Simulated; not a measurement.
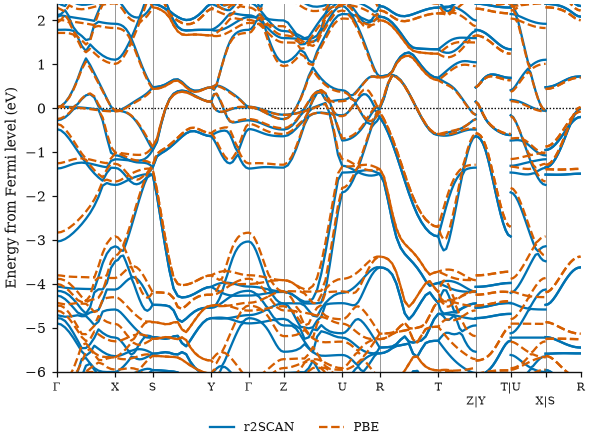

Band structures of TiAu, space group Pmma (No. 51), 4 atoms in the cell (a = 4.62 Å, b = 2.96 Å, c = 4.95 Å, α = 90.00°, β = 90.00°, γ = 90.00°), by two methods on the same cell. Each is counted from its own Fermi level.

### How do the methods compare?

Both give a metal. Levels within 1 eV of the Fermi level in either run differ by 0.04 eV on average and by 0.14 eV at most (between U and R). Filled levels 1 to 5 eV under it lie 0.22 eV higher on average in PBE than in r2SCAN.

Settings. r2SCAN: built-in PAW, no spin polarisation, no spin-orbit coupling, 6×9×6 k mesh, 500 eV cutoff, Fermi-Dirac smearing of 0.05 eV. PBE: built-in PAW, no spin polarisation, no spin-orbit coupling, 6×9×6 k mesh, 420 eV cutoff, Fermi-Dirac smearing of 0.05 eV.

In reduced coordinates of the cell that was run, X is (0, −0.5, 0), S is (−0.5, −0.5, 0), Y is (−0.5, 0, 0), Z is (0, 0, −0.5), U is (0, −0.5, −0.5), R is (−0.5, −0.5, −0.5) and T is (−0.5, 0, −0.5). Bands are joined in order of energy. Spin-orbit coupling is left out, which matters for Au. The cell is a database's computed one. r2SCAN: the PAW data sets were made with another functional.

Wall times with 4 atoms in the input: PBE band structure, 7.6 s on 2 threads of Arm Neoverse V2; r2SCAN band structure, 13 s on 2 threads of Intel Xeon 6975P-C (Granite Rapids). The times give a sense of scale, and aren't a controlled comparison. The hosts were shared, so the times are rough. The program was a development build.
